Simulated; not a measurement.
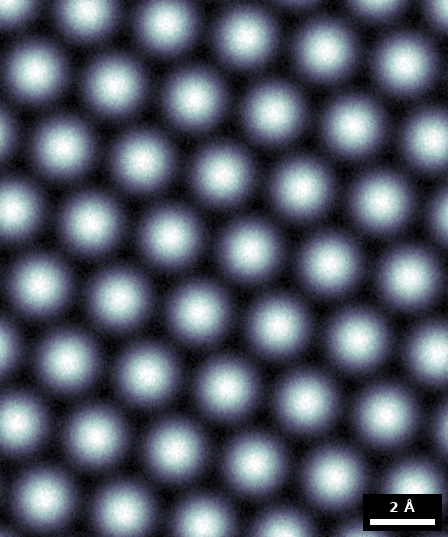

An image along [111] of one of the structures below (computed or model cells, partly hypothetical, each in its standard cell). Simulated as the projected potential of neutral atoms (B = 0.5 Å²) blurred by a 1.28 Å probe, the thin-sample limit of integrated differential phase contrast. The display is stretched by a gamma of 0.8; percentages refer to the linear signal. Shot noise was added.

A. Ir
Space group Pm-3m (No. 221). a = 2.573 Å, b = 2.573 Å, c = 2.573 Å, α = 90.00°, β = 90.00°, γ = 90.00°
```csv
atom,site,symmetry,x,y,z
Ir,1a,m-3m,0.0000,0.0000,0.0000
```

B. Ir
Space group Fm-3m (No. 225). a = 3.812 Å, b = 3.812 Å, c = 3.812 Å, α = 90.00°, β = 90.00°, γ = 90.00°
```tsv
atom	site	symmetry	x	y	z
Ir	4a	m-3m	0.0000	0.0000	0.0000
```

C. Ir
Space group P6_3/mmc (No. 194). a = 2.747 Å, b = 2.747 Å, c = 8.975 Å, α = 90.00°, β = 90.00°, γ = 120.00°
```csv
atom,site,symmetry,x,y,z
Ir,2a,-3m.,0.0000,0.0000,0.0000
Ir,2c,-6m2,0.3333,0.6667,0.2500
```

D. Ir
Space group Im-3m (No. 229). a = 3.088 Å, b = 3.088 Å, c = 3.088 Å, α = 90.00°, β = 90.00°, γ = 90.00°
```json
{"atom": "Ir", "site": "2a", "symmetry": "m-3m", "x": "0.0000", "y": "0.0000", "z": "0.0000"}
```

### Which structure was imaged?

D, Ir. Along [111] the projected cells are A 2.10 × 2.10 Å, 120°; B 1.56 × 1.56 Å, 120°; C 2.63 × 2.72 Å, 119°; D 2.52 × 2.52 Å, 120°. The image repeats as D does.

Structure D: coordinates from a relaxation with DFT, r2SCAN, plane waves (500 eV) with PAW, scalar-relativistic; the starting structure was generated, so it need not be a known form of this composition.

Run times: 4 timed runs behind this took 4.6 to 37 s of wall time each, on 1 to 4 threads of Intel Xeon Platinum 8259CL (Skylake/Cascade Lake), where recorded. Among them: r2SCAN relaxation, 22 s on one thread. Some hosts were shared with other jobs. The program was a development build.
